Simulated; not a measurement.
## Mo8P9: geometry relaxation (part 1 of 3)

Mo8P9 (defect cell, 17 atoms in the cell), computed with DFT PBE, scalar-relativistic, plane waves, PAW, no spin polarisation.

The structure derives from an entry of the Crystallography Open Database. It belongs to a series of runs on one base structure; here: P interstitial, charge +0, atoms relaxed. Figures and captions count atoms from 1; the log counts them from 0 in places.

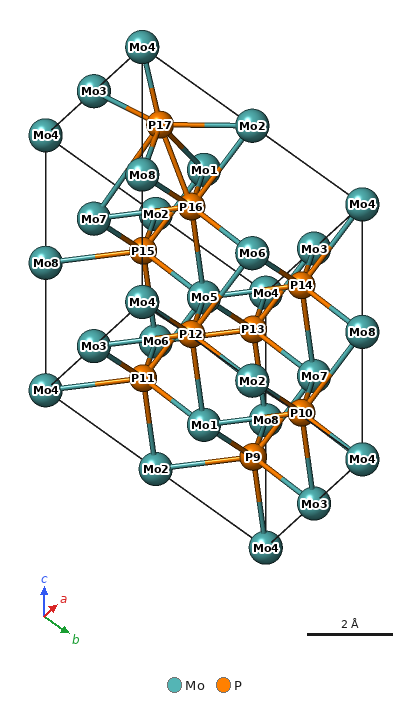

**Figure 1.** The input geometry (ball-and-stick view of the cell of the calculation, seen at an oblique angle; atoms are numbered from 1 in the order of the input). An atom can appear more than once, as a periodic image.

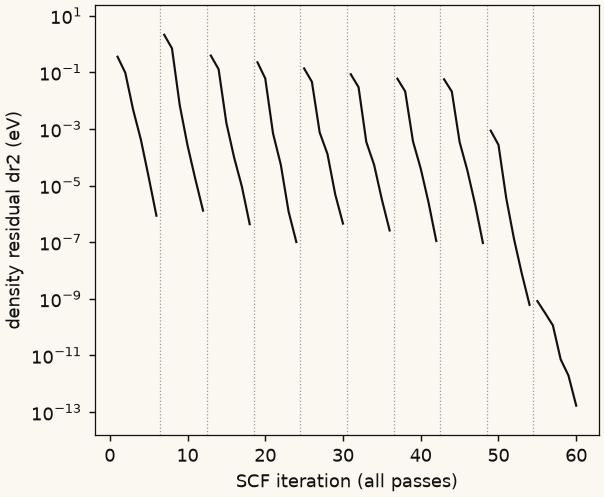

**Figure 2.** Convergence of the self-consistent field: density residual dr2 against the SCF iteration. The dotted lines part the SCF passes of the relaxation: geometry steps, rejected trials and re-solves on a re-selected basis. The 10 passes take 6 iterations each, 60 in all.

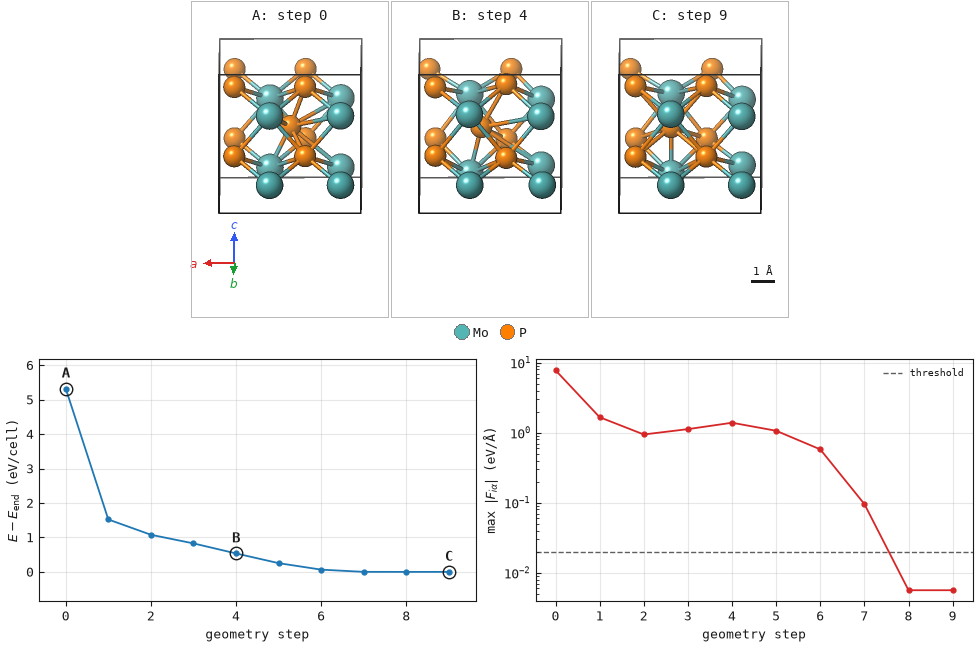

**Figure 3.** Frames of the relaxation (ball-and-stick view of the cell of the calculation (origin shifted), seen at an oblique angle) above the curves, on which the letters mark them (the first geometry is step 0 here and step 1 in the log).

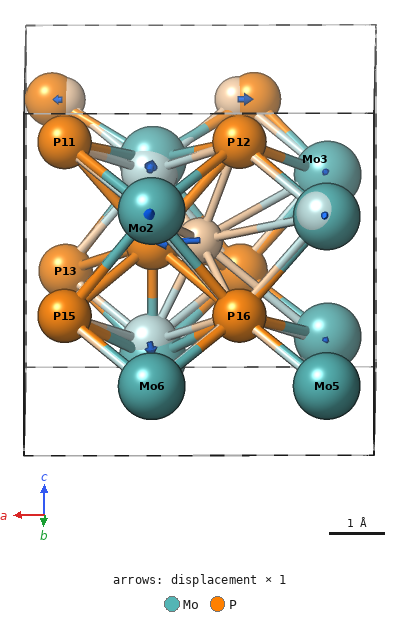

**Figure 4.** Start (faint) and end (solid) with the displacements as blue arrows, at true length (ball-and-stick view of the cell of the calculation (origin shifted), seen at an oblique angle). Over 9 geometry steps the energy falls by 5.320 eV per cell of the calculation. Largest force component: 7.8 eV/Å at the start, 0.0056 eV/Å at the end. The largest move is that of P17, 0.88 Å. Largest moves by element: P 0.88 Å, Mo 0.31 Å. The lattice vectors keep their values. Among the contacts that change: Mo3–P17 2.862 → 3.653 Å, P15–P17 3.221 → 2.484 Å, Mo7–P17 2.953 → 3.653 Å, P11–P17 3.138 → 2.484 Å. New near contacts form: P15–P17 (3.22 → 2.48 Å). Among the angles that change: Mo2–P17–P14 174.1° → 140.0°, P12–P17–P14 114.1° → 83.1°, Mo4–P17–P16 169.9° → 140.0°. (Atoms are counted from 1 in the order of the input.)

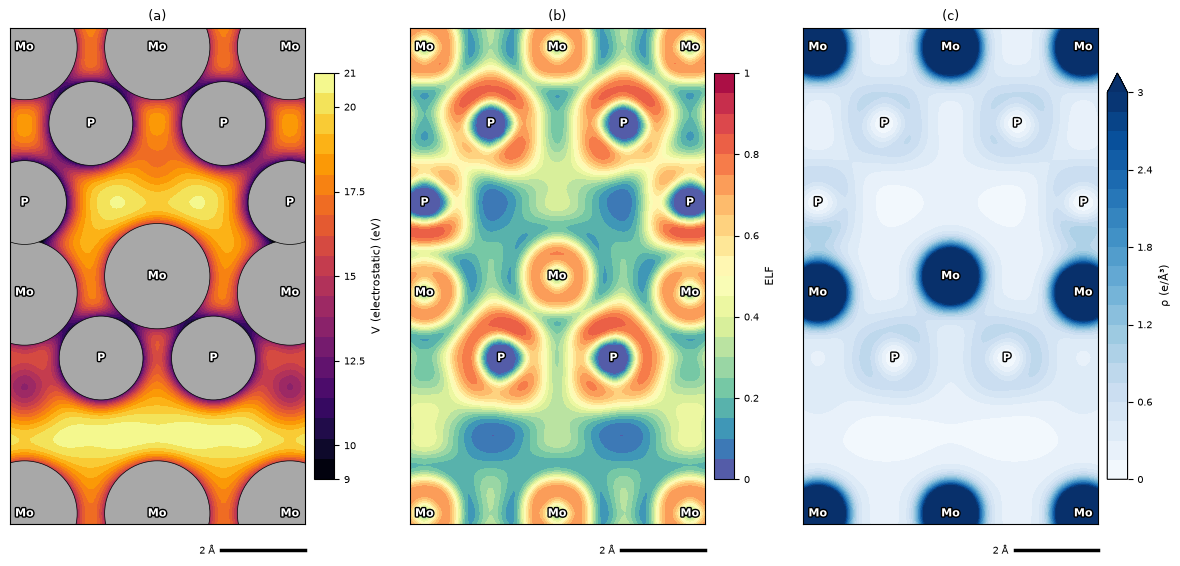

**Figure 5.** (a) electrostatic potential energy of an electron; (b) electron localisation function; (c) valence electron density on the (011) plane of the calculation cell. Grey discs, where drawn, cover atomic cores. The section cuts through Mo and P sites. Mo–P (2.17 Å): ρ is about 0.95 e/Å³ halfway; the ELF is about 0.50 at the midpoint. Mo–P (2.39 Å): ρ at the midpoint is about 0.62 e/Å³; the ELF is about 0.45 at the midpoint. Mo–P (2.44 Å): ρ is about 0.56 e/Å³ halfway; the ELF is about 0.45 at the midpoint. Away from the nuclei the density in this plane falls to 0.09 e/Å³ at its lowest. The strong features right at Mo lie inside the PAW spheres (semicore, d or f shells) and say nothing about bonding. Outside the cores the potential energy rises away from the atoms and is highest about 2.0 Å from the nearest atoms; outside the discs it spans about 11 eV, and its zero is arbitrary. The fields are those of the smooth PAW valence density.

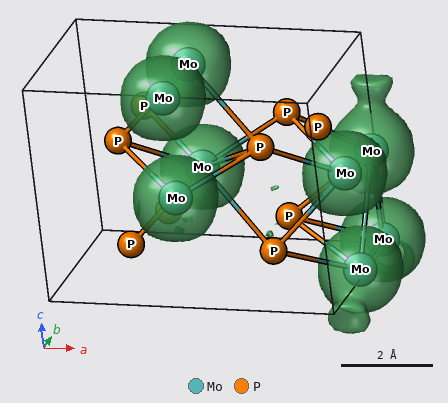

**Figure 6.** Isosurface of the valence electron density at 0.8 e/Å³ (green), seen slightly off an axis. Sticks mark near contacts. The outline is the calculation cell. At this value the density breaks into separate islands; it holds about 50 % of the electrons treated as valence (semicore included). It is pinched off along the Mo–Mo (2.73 Å), Mo–P (2.39 Å) and Mo–P (2.44 Å) contacts. On the grid the lowest density along these lines, outside the cores, is 0.94 e/Å³ (Mo–P, 2.17 Å), 0.39 e/Å³ (Mo–Mo, 2.73 Å), 0.61 e/Å³ (Mo–P, 2.39 Å) and 0.56 e/Å³ (Mo–P, 2.44 Å).

These pictures come from the run below.

The input:
```yaml
crystal:
  lattice:
    - [0.0, 0.0, -6.3904533199]
    - [6.482086214, 1.0e-10, 0.0]
    - [-3.241043107, -5.6136513309, 0.0]
  atoms:
    - { symbol: Mo, position: [0.5, 0.5, 0.0] }
    - { symbol: Mo, position: [0.0, 0.5, 0.0] }
    - { symbol: Mo, position: [0.5, 0.0, 0.0] }
    - { symbol: Mo, position: [0.0, 0.0, 0.0] }
    - { symbol: Mo, position: [0.5, 0.5, 0.5] }
    - { symbol: Mo, position: [0.0, 0.5, 0.5] }
    - { symbol: Mo, position: [0.5, 0.0, 0.5] }
    - { symbol: Mo, position: [0.0, 0.0, 0.5] }
    - { symbol: P, position: [0.25, 0.8333333333, 0.1666666667] }
    - { symbol: P, position: [0.75, 0.8333333333, 0.1666666667] }
    - { symbol: P, position: [0.25, 0.3333333333, 0.1666666667] }
    - { symbol: P, position: [0.75, 0.3333333333, 0.1666666667] }
    - { symbol: P, position: [0.25, 0.8333333333, 0.6666666667] }
    - { symbol: P, position: [0.75, 0.8333333333, 0.6666666667] }
    - { symbol: P, position: [0.25, 0.3333333333, 0.6666666667] }
    - { symbol: P, position: [0.75, 0.3333333333, 0.6666666667] }
    - { symbol: P, position: [0.8555107099, 0.1446332327, 0.8349226839] }
basis:
  ecutwfc: 420
  xc_grid: 2
kpoints:
  mp_grid: { grid: [4, 4, 4], shift: [0.0, 0.0, 0.0] }
hamiltonian:
  xc: pbe
scf:
  occupations: { method: gaussian, width: 0.1 }
output:
  forces: true
  stress: false
  eigenvalues: true
  write_density: true
  write_potential: true
  elf: true
  volumetric_format: npy
relax:
  adjacent_minimum: "off"
  f_tol: 0.02
  max_steps: 60
```

Run as:
```bash
dft run input.yaml --threads 4 --pin off --max-ram 10240MiB --backend cpu --events-out ev --progress --plain --runs-dir out
```

Log:
```
Engine: dft, x86_64-unknown-linux-gnu
Pseudopotentials: kind: paw
Pseudopotential: Mo, paw, valence charge 14, recommended cutoff 420 eV (normal), Mo.paw
Pseudopotential: P, paw, valence charge 5, recommended cutoff 420 eV (normal), P.paw
Functional definition: PBE
  parameter kappa = 0.804
  parameter beta = 0.06672455060314922
  exchange = pbe_x(kappa = kappa, mu = beta*pi^2/3)
  correlation = pbe_c(beta = beta)
Crystal: 17 atoms, lattice volume = 232.537 Å³
Basis set: ecut = 420 eV, 4545 PW (Γ), exchange–correlation on 90×90×90 points (8 copies of the dense FFT grid, shifted against one another)
Bands: 96, of which v1, the nominal top of the filled ones, is band 79 counted from 1 (78 counted from 0)
Symmetry: 1 space group operations
Space group: P1 (ITA 1), of the structure as read, at distance tolerance 6.1e-5 Å
k-points: 36 of 64 (time reversal used)
Non-local potential: Mo, projectors of the file, l = 0: 3, l = 1: 2, l = 2: 2, l = 3: 1
Non-local potential: P, projectors of the file, l = 0: 2, l = 1: 2, l = 2: 2
PAW form: soft (Blöchl's): semilocal exchange-correlation on the pseudo side does not see the compensation charge
PAW one-centre angular grid: Mo, 590 points (default); XC on 64 Gauss nodes
PAW one-centre angular grid: P, 110 points (default); XC on 64 Gauss nodes
Initial density: superposition of atomic densities (neutral atoms: chi_scale 0, normalization atom), corrected by the library's trained network
Initial wavefunctions: pseudopotential atomic-orbital guess
Functional: x = pbe(κ = 0.804, μ = 0.2195149727645171), c = pbe(β = 0.06672455060314922)
SCF iter   1: F=—  HF=-46449.701330 eV  |F-HF|=—  |Δ(HF+E_count)|=         —  Δρ=1.02e-2  dr2=3.55e-1  ethr=1.77e-3  ⟨swp⟩=7.1  Hψ=14396  notcnv=0
preconditioner: auto → Kerker (q_TF=auto, 2.555 Å⁻¹)  [metal: Δε(μ)=0.038 eV  Ē_g=7.175 eV  σ=0.100 eV  W_gap=0.21  n_scr=70 (ndim 8)  ℏωp=23.5 eV  f_vac=0.000  D(μ)=8.64/eV (n_scr^D=70)]
SCF iter   2: F=—  HF=-46449.689492 eV  |F-HF|=—  |Δ(HF+E_count)|=   1.18e-2  Δρ=5.64e-3  dr2=9.54e-2  ethr=2.26e-4  ⟨swp⟩=1.1  Hψ=4029  notcnv=0
SCF iter   3: F=—  HF=-46449.684810 eV  |F-HF|=—  |Δ(HF+E_count)|=   4.68e-3  Δρ=8.99e-4  dr2=4.81e-3  ethr=6.08e-5  ⟨swp⟩=2.4  Hψ=4285  notcnv=0
SCF iter   4: F=—  HF=-46449.684077 eV  |F-HF|=—  |Δ(HF+E_count)|=   7.33e-4  Δρ=2.74e-4  dr2=4.19e-4  ethr=3.06e-6  ⟨swp⟩=2.3  Hψ=4617  notcnv=0  defer=4
SCF iter   5: F=—  HF=-46449.684021 eV  |F-HF|=—  |Δ(HF+E_count)|=   5.66e-5  Δρ=7.39e-5  dr2=2.01e-5  ethr=2.67e-7  ⟨swp⟩=2.2  Hψ=4569  notcnv=0  defer=7
SCF iter   6: F=-46449.684018 eV  HF=-46449.684019 eV  |F-HF|=3.78e-7  |Δ(HF+E_count)|=   1.91e-6  Δρ=1.59e-5  dr2=8.60e-7  ethr=6.37e-9  ⟨swp⟩=17.0  Hψ=29411  notcnv=0
SCF 1 converged in 6 iterations: F = -46449.684018 eV  dr2 = 8.60e-7
  greatest PAW one-centre occupation: 0.998 electrons in one spin orbital (limit 2), on the Mo atom at site 3 (counted from 0), in its partial waves of l = 0
relax step   1: F+E_penalty+E_count = -46449.68401840 eV  Δ(F+E_penalty+E_count) = +0.000e0 eV  max|allowed force component| = 7.787e0 eV/Å  Δτ_max = 0.0000 Å  (6 SCF iters, dr2 threshold 1.00e-5 eV, accepted)
Initial density: handed on by an earlier stage of this run
Initial wavefunctions: those handed on with the density
iter 1 solved again at ethr=1.33e-3 eV; its pass at ethr=3.10e-3 eV (dr2=2.09e0 eV) is discarded
SCF iter   1: F=—  HF=-46453.871369 eV  |F-HF|=—  |Δ(HF+E_count)|=         —  Δρ=1.92e-2  dr2=2.11e0  ethr=1.33e-3  ⟨swp⟩=1.2  Hψ=13247  notcnv=0  defer=188
preconditioner: auto → Kerker (q_TF=auto, 2.555 Å⁻¹)  [metal: Δε(μ)=0.057 eV  Ē_g=7.120 eV  σ=0.100 eV  W_gap=0.31  n_scr=70 (ndim 8)  ℏωp=23.5 eV  f_vac=0.000  D(μ)=6.02/eV (n_scr^D=28)]
SCF iter   2: F=—  HF=-46453.612119 eV  |F-HF|=—  |Δ(HF+E_count)|=   2.59e-1  Δρ=1.08e-2  dr2=7.02e-1  ethr=1.33e-3  ⟨swp⟩=1.5  Hψ=3236  notcnv=0  defer=188
SCF iter   3: F=—  HF=-46453.484319 eV  |F-HF|=—  |Δ(HF+E_count)|=   1.28e-1  Δρ=1.35e-3  dr2=6.89e-3  ethr=4.47e-4  ⟨swp⟩=2.0  Hψ=5213  notcnv=0  defer=229
SCF iter   4: F=—  HF=-46453.482894 eV  |F-HF|=—  |Δ(HF+E_count)|=   1.42e-3  Δρ=2.90e-4  dr2=2.64e-4  ethr=4.39e-6  ⟨swp⟩=2.0  Hψ=5615  notcnv=0  defer=271
iter 5 did not close the SCF: its close was put off for the readings that it lacked (scf_convergence_deferred on its scf_iter line)
SCF iter   5: F=-46453.482860 eV  HF=-46453.482867 eV  |F-HF|=7.13e-6  |Δ(HF+E_count)|=   2.71e-5  Δρ=6.72e-5  dr2=1.71e-5  ethr=1.68e-7  ⟨swp⟩=2.0  Hψ=4325  notcnv=0  defer=271
SCF iter   6: F=-46453.482865 eV  HF=-46453.482866 eV  |F-HF|=4.31e-7  |Δ(HF+E_count)|=   1.16e-6  Δρ=1.88e-5  dr2=1.30e-6  ethr=1.09e-8  ⟨swp⟩=14.7  Hψ=27865  notcnv=0
SCF 2 converged in 6 iterations: F = -46453.482865 eV  dr2 = 1.30e-6
relax step   2: F+E_penalty+E_count = -46453.48286528 eV  Δ(F+E_penalty+E_count) = -3.799e0 eV  max|allowed force component| = 1.663e0 eV/Å  Δτ_max = 0.1980 Å  (6 SCF iters, dr2 threshold 1.00e-4 eV, accepted)
iter 1 solved again at ethr=2.48e-4 eV; its pass at ethr=3.10e-3 eV (dr2=3.89e-1 eV) is discarded
SCF iter   1: F=—  HF=-46454.014655 eV  |F-HF|=—  |Δ(HF+E_count)|=         —  Δρ=1.22e-2  dr2=3.89e-1  ethr=2.48e-4  ⟨swp⟩=1.1  Hψ=11713  notcnv=0  defer=219
preconditioner: auto → Kerker (q_TF=auto, 2.555 Å⁻¹)  [metal: Δε(μ)=0.058 eV  Ē_g=7.078 eV  σ=0.100 eV  W_gap=0.30  n_scr=70 (ndim 8)  ℏωp=23.5 eV  f_vac=0.000  D(μ)=5.16/eV (n_scr^D=28)]
SCF iter   2: F=—  HF=-46453.955160 eV  |F-HF|=—  |Δ(HF+E_count)|=   5.95e-2  Δρ=7.12e-3  dr2=1.28e-1  ethr=2.47e-4  ⟨swp⟩=1.1  Hψ=3190  notcnv=0  defer=219
SCF iter   3: F=—  HF=-46453.926922 eV  |F-HF|=—  |Δ(HF+E_count)|=   2.82e-2  Δρ=7.74e-4  dr2=1.61e-3  ethr=8.15e-5  ⟨swp⟩=2.0  Hψ=4859  notcnv=0  defer=219
SCF iter   4: F=—  HF=-46453.926468 eV  |F-HF|=—  |Δ(HF+E_count)|=   4.54e-4  Δρ=1.80e-4  dr2=9.67e-5  ethr=1.02e-6  ⟨swp⟩=2.1  Hψ=4901  notcnv=0  defer=264
iter 5 did not close the SCF: its close was put off for the readings that it lacked (scf_convergence_deferred on its scf_iter line)
SCF iter   5: F=-46453.926453 eV  HF=-46453.926458 eV  |F-HF|=5.07e-6  |Δ(HF+E_count)|=   9.53e-6  Δρ=4.47e-5  dr2=9.00e-6  ethr=6.16e-8  ⟨swp⟩=2.5  Hψ=5260  notcnv=0  defer=267
SCF iter   6: F=-46453.926457 eV  HF=-46453.926457 eV  |F-HF|=1.96e-7  |Δ(HF+E_count)|=   1.22e-6  Δρ=1.08e-5  dr2=4.32e-7  ethr=5.73e-9  ⟨swp⟩=14.6  Hψ=27798  notcnv=0
SCF 3 converged in 6 iterations: F = -46453.926457 eV  dr2 = 4.32e-7
relax step   3: F+E_penalty+E_count = -46453.92645680 eV  Δ(F+E_penalty+E_count) = -4.436e-1 eV  max|allowed force component| = 9.426e-1 eV/Å  Δτ_max = 0.1278 Å  (6 SCF iters, dr2 threshold 1.00e-4 eV, accepted)
SCF iter   1: F=—  HF=-46454.234289 eV  |F-HF|=—  |Δ(HF+E_count)|=         —  Δρ=8.12e-3  dr2=2.25e-1  ethr=1.33e-3  ⟨swp⟩=4.4  Hψ=8944  notcnv=0  defer=246
preconditioner: auto → Resta (q_TF=auto, 2.555 Å⁻¹)  ε∞=12.0  [insulator: Δε(μ)=0.140 eV  Ē_g=7.080 eV  σ=0.100 eV  W_gap=0.65  n_scr=70 (ndim 8)  ℏωp=23.5 eV  f_vac=0.000  D(μ)=5.22/eV (n_scr^D=28)  ε∞_Penn≈12.0]
SCF iter   2: F=—  HF=-46454.191840 eV  |F-HF|=—  |Δ(HF+E_count)|=   4.24e-2  Δρ=4.43e-3  dr2=6.07e-2  ethr=1.43e-4  ⟨swp⟩=1.3  Hψ=4030  notcnv=0  defer=246
SCF iter   3: F=—  HF=-46454.177635 eV  |F-HF|=—  |Δ(HF+E_count)|=   1.42e-2  Δρ=5.61e-4  dr2=6.93e-4  ethr=3.87e-5  ⟨swp⟩=2.0  Hψ=4868  notcnv=0  defer=246
SCF iter   4: F=—  HF=-46454.177330 eV  |F-HF|=—  |Δ(HF+E_count)|=   3.05e-4  Δρ=1.86e-4  dr2=5.47e-5  ethr=4.41e-7  ⟨swp⟩=2.0  Hψ=4500  notcnv=0  defer=246
iter 5 did not close the SCF: its close was put off for the readings that it lacked (scf_convergence_deferred on its scf_iter line)
SCF iter   5: F=-46454.177330 eV  HF=-46454.177330 eV  |F-HF|=3.97e-7  |Δ(HF+E_count)|=   2.41e-7  Δρ=2.34e-5  dr2=1.21e-6  ethr=3.49e-8  ⟨swp⟩=2.1  Hψ=4674  notcnv=0  defer=246
SCF iter   6: F=-46454.177330 eV  HF=-46454.177330 eV  |F-HF|=4.49e-8  |Δ(HF+E_count)|=   3.85e-8  Δρ=6.05e-6  dr2=1.01e-7  ethr=7.70e-10  ⟨swp⟩=13.9  Hψ=26014  notcnv=0
SCF 4 converged in 6 iterations: F = -46454.177330 eV  dr2 = 1.01e-7
relax step   4: F+E_penalty+E_count = -46454.17732991 eV  Δ(F+E_penalty+E_count) = -2.509e-1 eV  max|allowed force component| = 1.124e0 eV/Å  Δτ_max = 0.2000 Å  (6 SCF iters, dr2 threshold 5.55e-5 eV, accepted)
```

Cost: the PBE relaxation behind this (17 atoms in its input) took 3.3 min (wall time) on 4 threads of virtual AMD Turin (Zen 5), with a peak memory of 1.2 GiB. The host was shared, and the program was a development build.
